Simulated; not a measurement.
The coordinates of a crystal:

```
Ti
1.0
     2.90765    0.00000    0.00000
     0.00000    2.90765    0.00000
     0.00000    0.00000   23.22407
Ti
5
Direct
  0.50000 0.50000 0.32294
  0.00000 0.00000 0.41147
  0.50000 0.50000 0.50000
  0.00000 0.00000 0.58853
  0.50000 0.50000 0.67706
```

Give a crystallographic description of this input.

Answer. The element is titanium. The cell holds five atoms. Ti takes three kinds of site: 2h with eight Ti at 2.91 Å; 2g with twelve Ti in a cuboctahedral arrangement at 2.91 Å; 1d with twelve Ti in a cuboctahedral arrangement at 2.91 Å. The contacts within bonding distance build Ti layers parallel to (001).

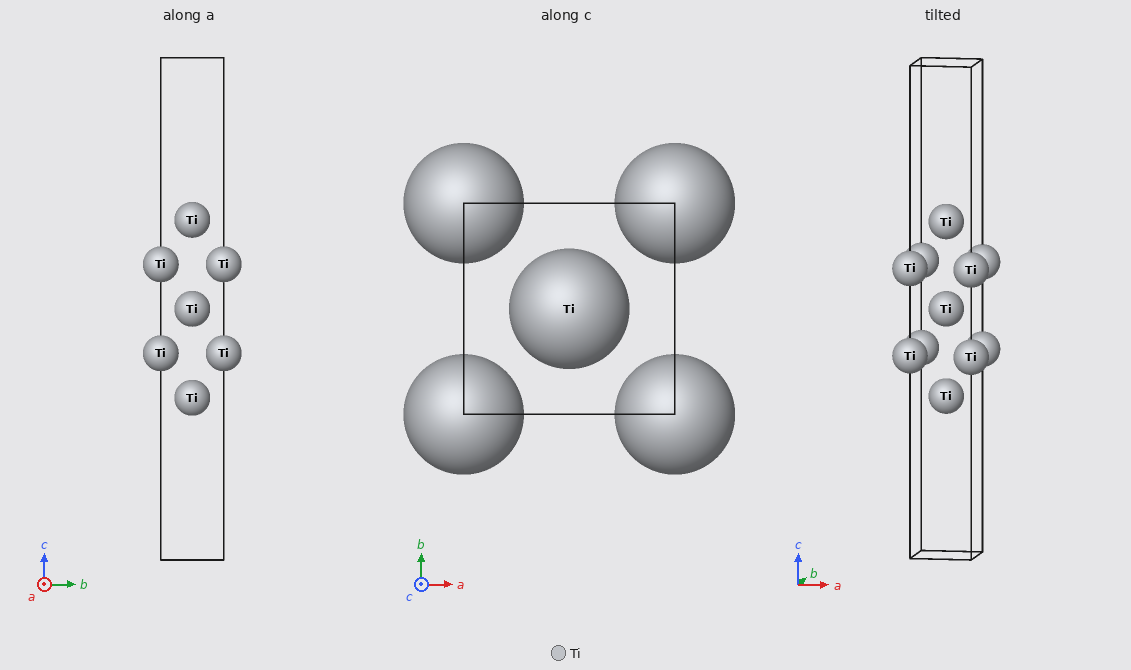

Spheres-only representation of a periodic structure, projected along the a axis, along the c axis and slightly off an axis. The simulation cell is outlined; an atom on or near a face, edge or corner is repeated at each equivalent position. Colours: titanium light grey.

It goes back to a structure based on an entry of the Crystallography Open Database, from which, or from its relaxed cell, a slab was cut. Earlier steps of the study, as a rule a relaxation of our own, may have changed the cell and positions, so they can lie some per cent off the listed ones. It was run through an electronic-structure code as a DFT input.

At this level of theory the run's own cell isn't at rest (forces up to 0.8 eV/Å), so its distances can differ from those at equilibrium, the more so the softer the solid.
